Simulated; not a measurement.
A series of calculations on Sn$_{4}$As$_{3}$

### Relaxation

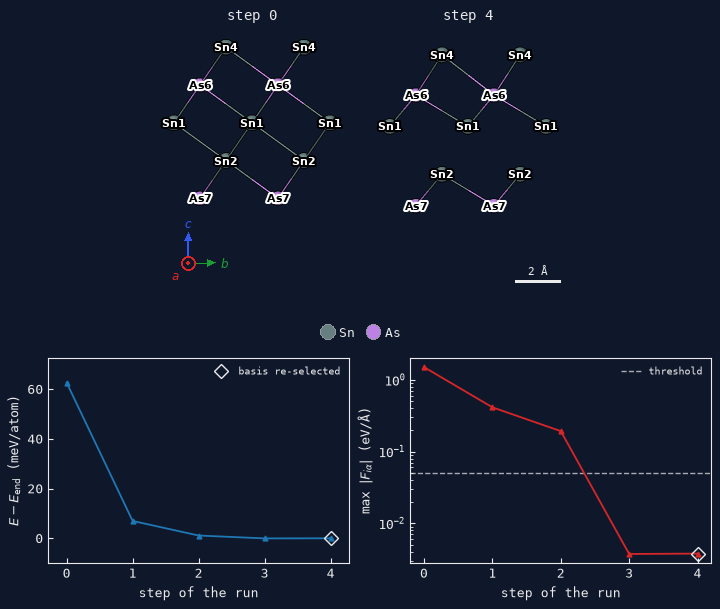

First and last geometry of a relaxation of crystalline Sn4As3 (set up in R-3m) (coarse preliminary run), with the history of the run. A ball-and-stick model of the atoms within 5.0 Å of the atom that moves most (axes of the conventional cell (3 times the calculation's cell)), seen along the a axis. Lengths and directions refer to the drawn axes.

Method: DFT PBEsol, scalar-relativistic, plane waves, PAW.

Input
```yaml
crystal:
  lattice:
    - [2.0416873406, 1.1787687357, 12.0006231544]
    - [-2.0416873406, 1.1787687357, 12.0006231544]
    - [0.0, -2.3575374713, 12.0006231544]
  atoms:
    - { symbol: Sn, position: [0.8571, 0.8571, 0.8571] }
    - { symbol: Sn, position: [0.1429, 0.1429, 0.1429] }
    - { symbol: Sn, position: [0.7143, 0.7143, 0.7143] }
    - { symbol: Sn, position: [0.2857, 0.2857, 0.2857] }
    - { symbol: As, position: [0.0, 0.0, 0.0] }
    - { symbol: As, position: [0.5714, 0.5714, 0.5714] }
    - { symbol: As, position: [0.4286, 0.4286, 0.4286] }
basis:
  ecutwfc: 420
kpoints:
  mp_grid: { grid: [6, 6, 6] }
hamiltonian:
  xc: pbesol
scf:
  occupations: { method: gaussian, width: 0.1 }
output:
  forces: true
  stress: true
  eigenvalues: true
relax:
  adjacent_minimum: "off"
  f_tol: 0.05
  max_steps: 80
  cell: { stress_tol: 0.5 }
```

Launched with:
```bash
dft run input.yaml --threads 4 --pin off --max-ram 9216MiB --backend cpu --events-out ev --progress --plain --runs-dir out
```

**Read the history and describe the run.**

It converged. The largest moves relative to the cell, 0.24 Å, are those of Sn1 and Sn2. Sn1 goes along +c. Largest moves by element: Sn 0.24 Å, As 0.03 Å. The drawn cell changes as follows: a = b 4.083 → 4.093 Å (+0.2 %), c 36.002 → 35.527 Å (−1.3 %); the volume changes by −0.8 %. Among the contacts that change: Sn1–Sn2 2.913 → 3.210 Å, Sn1–As6 2.915 → 2.758 Å, Sn4–As6 2.915 → 2.986 Å. Among the angles between lasting bonds that change: Sn1–As6–Sn1 88.9° → 95.8°, As6–Sn1–As6 88.9° → 95.8°, Sn1–As6–Sn4 180.0° → 173.4°. The space group stays R-3m (No. 166). After 3 accepted moves (4 points after the start) the energy has fallen by 62.6 meV per atom. Largest force component: 1.5 eV/Å at the start, 0.0038 eV/Å at the end. Pressure: −1.76 GPa at the start and 0.05 GPa at the end. At 1 point the geometry stayed and the basis and grid were re-selected for the new cell (energy shift of less than 0.05 meV per atom at most each time).

### Relaxation

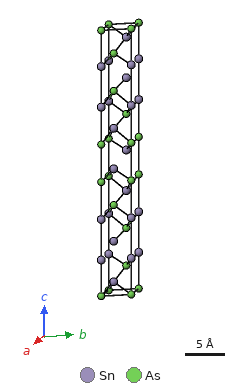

Solid Sn$_{4}$As$_{3}$ (set up in R-3m), before the relaxation. The picture is a ball-and-stick view of the conventional cell (3 times the calculation's cell), seen slightly off an axis. Lengths and directions refer to the drawn axes.

These are results of DFT PBEsol, scalar-relativistic, plane waves, PAW, not measurements.

The input:
```yaml
crystal:
  lattice:
    - [2.0466558942, 1.1816373315, 11.8423093652]
    - [-2.0466558942, 1.1816373315, 11.8423093652]
    - [0.0, -2.3632746629, 11.8423093652]
  atoms:
    - { symbol: Sn, position: [0.8638981944, 0.8638981944, 0.8638981944] }
    - { symbol: Sn, position: [0.1361018056, 0.1361018056, 0.1361018056] }
    - { symbol: Sn, position: [0.7113515814, 0.7113515814, 0.7113515814] }
    - { symbol: Sn, position: [0.2886484186, 0.2886484186, 0.2886484186] }
    - { symbol: As, position: [0.0, 0.0, 0.0] }
    - { symbol: As, position: [0.5705934601, 0.5705934601, 0.5705934601] }
    - { symbol: As, position: [0.4294065399, 0.4294065399, 0.4294065399] }
basis:
  ecutwfc: 420
kpoints:
  mp_grid: { grid: [12, 12, 12] }
hamiltonian:
  xc: pbesol
scf:
  occupations: { method: gaussian, width: 0.1 }
output:
  forces: true
  stress: true
  eigenvalues: true
  write_density: true
  write_potential: true
  elf: true
  volumetric_format: npy
relax:
  adjacent_minimum: "off"
  f_tol: 0.005
  max_steps: 80
  cell: { stress_tol: 0.05 }
```

Launched with:
```bash
dft run input.yaml --threads 4 --pin off --max-ram 9216MiB --backend cpu --events-out ev --progress --plain --runs-dir out
```

Predict the outcome.

Answer. The energy falls by 0.7 meV per atom in 4 accepted moves (5 points after the start). Largest force component: 0.038 eV/Å at the start, 0.0012 eV/Å at the end. Pressure: 0.21 GPa at the start and 0.00 GPa at the end. The SCF was repeated once at an unchanged geometry on a basis and grid sized afresh for the cell, which shifted the energy by less than 0.05 meV per atom at most. The largest moves relative to the cell, 0.005 Å, are those of As6 and As7. As7 goes along −c. By element the largest moves are As 0.005 Å, Sn 0.003 Å. The drawn cell changes as follows: a = b 4.093 → 4.078 Å (−0.4 %), c 35.527 → 35.929 Å (+1.1 %); the volume changes by +0.4 %. Near-neighbour distances that change, for instance: Sn3–As5 2.847 → 2.851 Å. The space group stays R-3m (No. 166). Cost: 2.4 min on 4 threads of Intel(R) Xeon(R) Platinum 8488C (Sapphire Rapids), with other jobs on the host, peak memory 1.7 GiB.

Step by step:

```csv
step,"E − E(0), meV/atom","largest force component, eV/Å","pressure, GPa","volume, Å³/atom",note
0,0.00,0.0384,0.21,24.548,
1,-0.37,0.0564,-0.20,24.696,
2,-0.68,0.0130,-0.01,24.651,
3,-0.70,0.0055,0.02,24.628,
4,-0.70,0.0012,0.00,24.639,
5,-0.73,0.0012,0.00,24.639,"same geometry, new basis"
```

After the run, drawn alike:

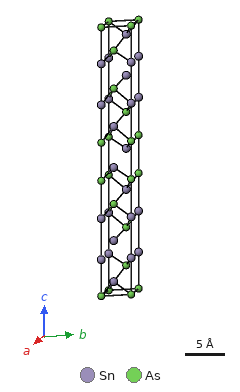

### Dynamics

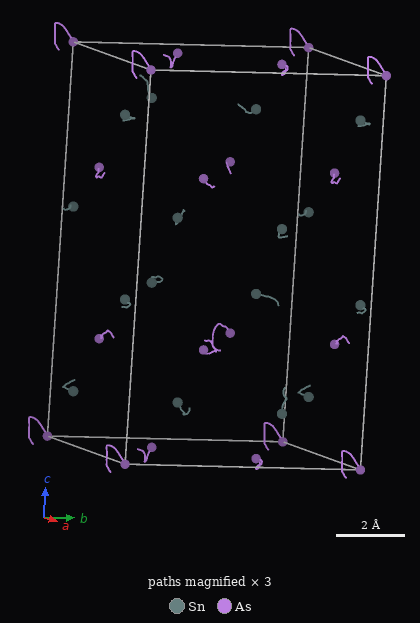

First-principles dynamics of a 21-atom cell of Sn4As3 (set up in R-3m), 147 fs long. It starts from the last geometry of an earlier run, with fresh velocities. Lines trace each atom's path, in the colour of its element; spheres stand at the starting positions. The excursions are magnified 3 times. Seen slightly off an axis in the reduced simulation cell.

Theory: DFT PBEsol, scalar-relativistic, plane waves, PAW. Run with plane-wave cutoff 420 eV; k-point mesh 4 × 4 × 2; Fermi-Dirac smearing 0.05 eV; volume 1.03 times that of the reference crystal; Langevin thermostat (NVT); set temperature 300 K; time step 3 fs; friction 0.02 per fs.

What do the traces tell about the motion?

Answer. Root-mean-square distances from the starting positions over the second half, with the common drift of all atoms taken out: As 0.15 Å, Sn 0.15 Å. The run lasts only 147 fs, too short to tell vibration from diffusion. Over the second half the temperature averages 295 K (spread ±37 K). The potential energy is still drifting at the end, so the run hasn't reached equilibrium. The potential energy in the second half lies on average 29.6 meV per atom above the first frame. The mean pressure there is −0.7 GPa.
